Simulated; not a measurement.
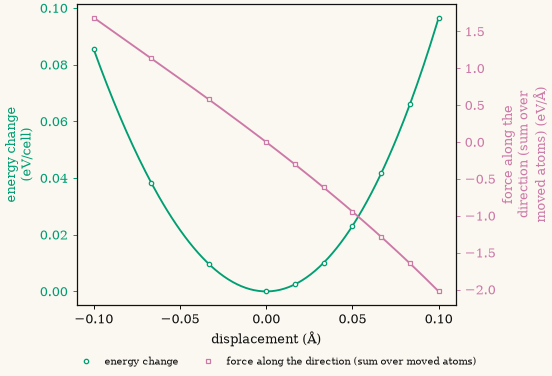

The picture above shows the energy change and force along the direction (sum over moved atoms) against displacement for Al₂O₃, space group R-3c (No. 167).

Cell as given: a = 5.181 Å, b = 5.181 Å, c = 5.181 Å, α = 55.30°, β = 55.30°, γ = 55.30°; 10 atoms.

Computed with an electronic-structure code: one atom of a crystal moved along a line, all else fixed, by plane-wave density functional theory with PAW datasets, free energies less that of the undisturbed cell; scalar-relativistic. Level: PBE, no spin polarisation.

- wave cutoff: 420 eV
- k mesh: 6×6×6
- occupations: Gaussian
- smearing width: 0.05 eV
- k shift: (0, 0, 0) (mesh steps)
- start: relaxed
- moved atom: 1
- direction: (0.4973, −0.7407, 0.4518) (Cartesian unit vector)

Give the values behind the plot as a table.

```tsv
displacement (Å)	energy change (eV/cell)	force along the direction (sum over moved atoms) (eV/Å)
-0.1000	0.0854	1.69
-0.0667	0.0384	1.14
-0.0333	0.0097	0.58
0.0000	0.0000	0.00
0.0167	0.0025	-0.30
0.0333	0.0101	-0.62
0.0500	0.0231	-0.94
0.0667	0.0417	-1.29
0.0833	0.0660	-1.64
0.1000	0.0966	-2.02
```

Time and hardware: 10 of the runs behind this (PBE single point; inputs of 10 atoms) needed 2.5 to 8.7 s of wall time each (median 7.3 s), on 2 threads of Arm Neoverse V2 or Intel Xeon 6975P-C (Granite Rapids). The hosts were shared with other jobs. The program was a development build.
